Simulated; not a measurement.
## LiMg (space group Cmmm, No. 65): the states at the Fermi level

The calculation's input:

```yaml
crystal:
  lattice:
    - [1.7246181, -2.46194851, 0.0]
    - [1.7246181, 2.46194851, 0.0]
    - [0.0, 0.0, 4.8884131]
  atoms:
    - { symbol: Li, position: [0.0, 0.0, 0.0] }
    - { symbol: Mg, position: [0.5, 0.5, 0.5] }
basis:
  ecutwfc: 500
kpoints:
  mp_grid: { grid: [14, 14, 8] }
hamiltonian:
  xc: r2scan
  pseudopotentials: { kind: paw }
scf:
  occupations: { method: gaussian, width: 0.05 }
output:
  forces: true
  eigenvalues: true
  eigenstates:
    nscf_kmesh: { grid: [22, 22, 14] }
    top_band: c6
    de_dk: true
    localisation: true
  stress: true
checkpoint:
  write: ck
  compress: false
  write_wavefunctions: false
  write_every: 100000
```

Run with:

```sh
dft run input.yaml --threads 1 --pin off --max-ram 3072MiB --backend cpu --events-out ev --progress --plain --runs-dir out
```

These are results of DFT r2SCAN, scalar-relativistic, plane waves, PAW; levels and slopes on a dense k mesh at the converged density, not measurements. No spin polarisation. Mesh 22×22×14, interpolated with the band slopes. Cell and positions as given, without relaxation. The cell comes from a database of computed structures, not from a measurement.

## 1. The sheets

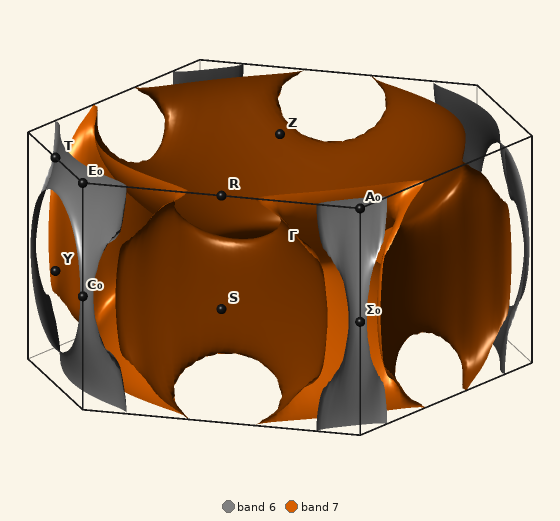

Computed Fermi surface of this crystal. Each colour is one band. The brighter face of a sheet looks towards empty states.

> Summarise the topology of this Fermi surface.

Two bands cross the Fermi level; this is a three-dimensional metal.

Band 6: one open hole tube parallel to Γ–Z.
Band 7: an open network that joins neighbouring zones in all directions (the band is filled at Γ, Z, S and R and empty at Y and T).

> How large are the density of states and the plasma frequency?

The density of states at the Fermi level is 0.80 states/eV per primitive cell. The intraband plasma frequencies along the cartesian axes x, y and z of the cell as given are 6.7, 6.9 and 6.2 eV.

## 2. Weight on the atoms

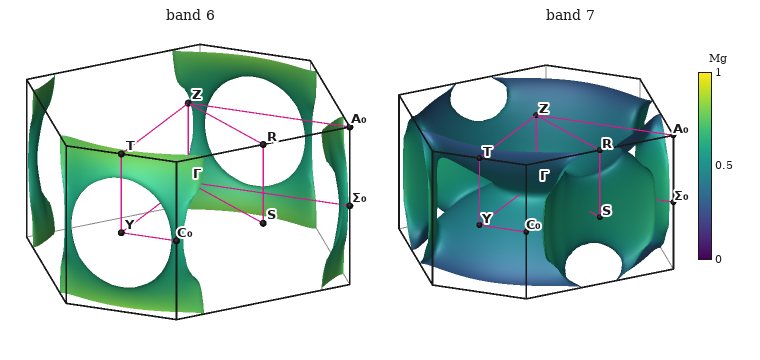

Fermi surface of this crystal, coloured by the weight of the states on Mg (Voronoi cells).

> How much Mg character do the sheets have, and what else?

Band 6: Mg (68 %) and Li (32 %). Band 7: Li (53 %) and Mg (47 %).

## 3. Speeds

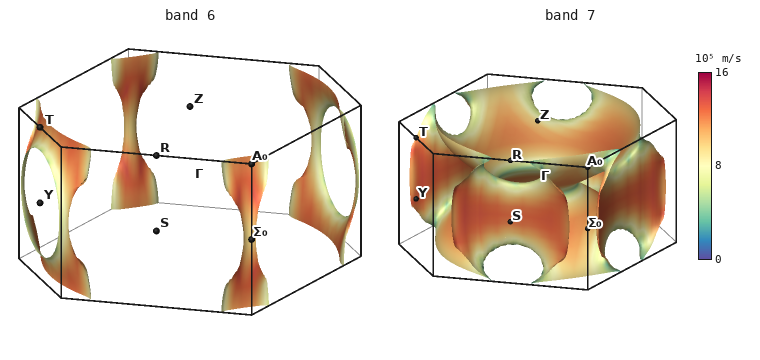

Fermi surface of this crystal, coloured by the Fermi speed.

> How fast are the electrons on each sheet?

Band 6: 6.5 to 13 × 10⁵ m/s over most of the sheet, 10 × 10⁵ m/s on average over states. Band 7: 5.4 to 13 × 10⁵ m/s over most of the sheet, 9.5 × 10⁵ m/s on average over states.

> Which of these bands adds most to the density of states at the Fermi level?

Band 7, with 0.66 of 0.80 states/eV per cell.

## 4. Cuts and bands

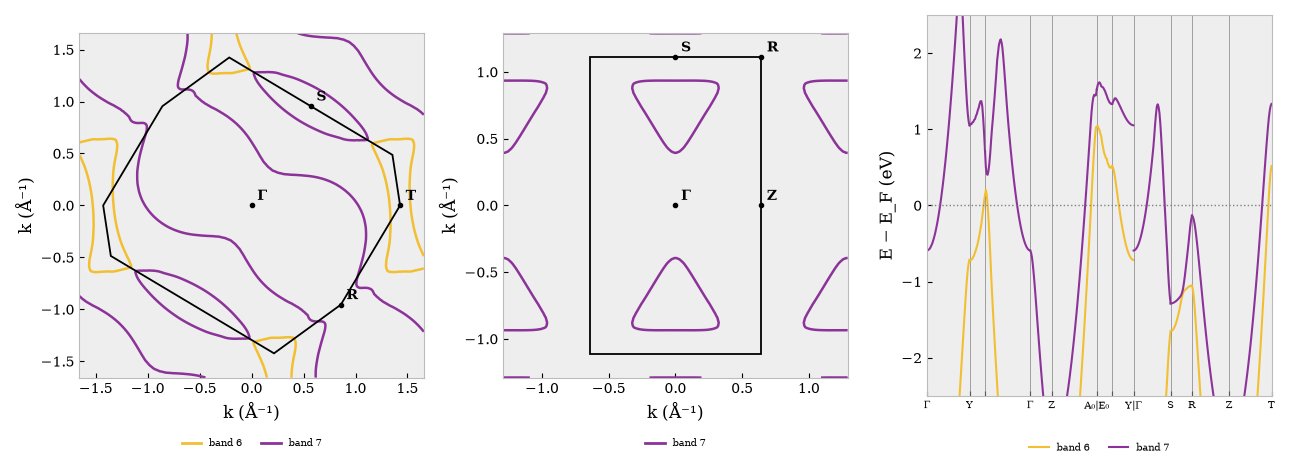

This crystal: cuts through the Fermi surface in the plane through Γ, T and S and the plane through Γ, Z and S, and the bands that cross the Fermi level.

> Give each band's level at the labelled points, in eV from the Fermi level.

```json
{"band": "band 6", "Γ": "below", "Y": "−0.72", "T": "+0.52", "Z": "below", "S": "−1.65", "R": "−1.05"}
{"band": "band 7", "Γ": "−0.59", "Y": "+1.05", "T": "+1.33", "Z": "below", "S": "−1.29", "R": "−0.13"}
```

Negative values are filled states; "above" and "below" lie outside the plotted window.

The mesh is coarse (steps of 0.10 Å⁻¹). Necks and pockets thinner than about two mesh steps aren't resolved, so separate pockets may in truth be joined.

The run (self-consistency and the dense mesh) took 68 s on 1 thread of Arm Neoverse V1, with other jobs on the host, peak memory 0.67 GiB.
